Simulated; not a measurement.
System: AlGaN₂, space group P3m1 (No. 156).

Structure:
```
CELL_PARAMETERS angstrom
3.11940 0.00000 0.00000
-1.55970 2.70148 0.00000
0.00000 0.00000 10.10419
ATOMIC_POSITIONS crystal
Al 0.00000 0.00000 0.49976
Al 0.00000 0.00000 0.99976
Ga 0.66667 0.33333 0.24860
Ga 0.66667 0.33333 0.74860
N 0.66667 0.33333 0.05642
N 0.66667 0.33333 0.55642
N 0.00000 0.00000 0.31342
N 0.00000 0.00000 0.81342
```

Displacement pattern for amplitude 1 (x, y, z for each atom, in the order of the cell):
| atom | x | y | z |
| --- | --- | --- | --- |
| Al1 | 0.00 | 0.00 | 0.00 |
| Al2 | −0.50 | 0.00 | 0.00 |
| Ga3 | 0.00 | 0.00 | 0.00 |
| Ga4 | −0.01 | 0.00 | 0.00 |
| N5 | 1.00 | 0.00 | 0.00 |
| N6 | 0.01 | 0.00 | 0.00 |
| N7 | −0.06 | 0.00 | 0.00 |
| N8 | 0.08 | 0.00 | 0.00 |

Calculation: a normal mode of the cell frozen into a crystal at growing amplitude, by plane-wave density functional theory with PAW datasets, free energies less that of the undisturbed cell, pressure positive in compression; scalar-relativistic. Level: LDA, no spin polarisation.

wave cutoff 420 eV; k mesh 12×12×4; occupations Gaussian; smearing width 0.05 eV; k shift (0, 0, 0) (mesh steps); start relaxed.

The points at mode amplitude −0.09, −0.03, 0.06 and 0.12 follow from computed ones by symmetry.

Predict the energy change, force along the mode and pressure against mode amplitude. The mode amplitude takes the values −0.120, −0.090, −0.060, −0.030, 0.000, 0.015, 0.030, 0.045, 0.060, 0.075, 0.090, 0.105, 0.120 Å.

The energy rises on both sides of the starting structure, which is therefore the lowest of these points. The energy change is 242.7 meV/cell at mode amplitude −0.120 Å and 242.7 meV/cell at 0.120 Å; the lowest computed point is at mode amplitude 0.000 Å (0.0 meV/cell), in a single well. The force along the mode falls from 4.16 eV/Å at mode amplitude −0.120 Å to −4.16 eV/Å at 0.120 Å, and changes sign near 0.000 Å. The pressure goes from 1.078 GPa at mode amplitude −0.120 Å to 1.078 GPa at 0.120 Å, not monotonically, with a low of −0.001 GPa at 0.000 Å. The harmonic force constant k (E = k x²/2 near the start) is 32.7 eV/Å².

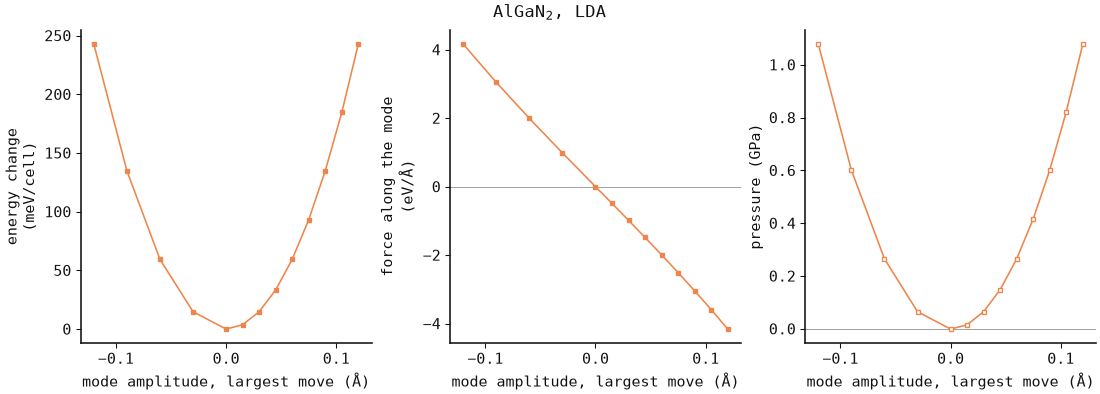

Time and hardware: 9 of the runs behind this (LDA single point; inputs of 8 atoms) took 18 to 86 s of wall time each (median 63 s), on 2 threads of Intel Xeon at 2.5 GHz (Skylake/Cascade Lake). Launch command: `dft run input.yaml --threads 2 --pin off --max-ram 5120MiB --backend cpu --events-out ev --progress --plain --runs-dir out`. The hosts were shared, so the times are rough. The program was a development build.
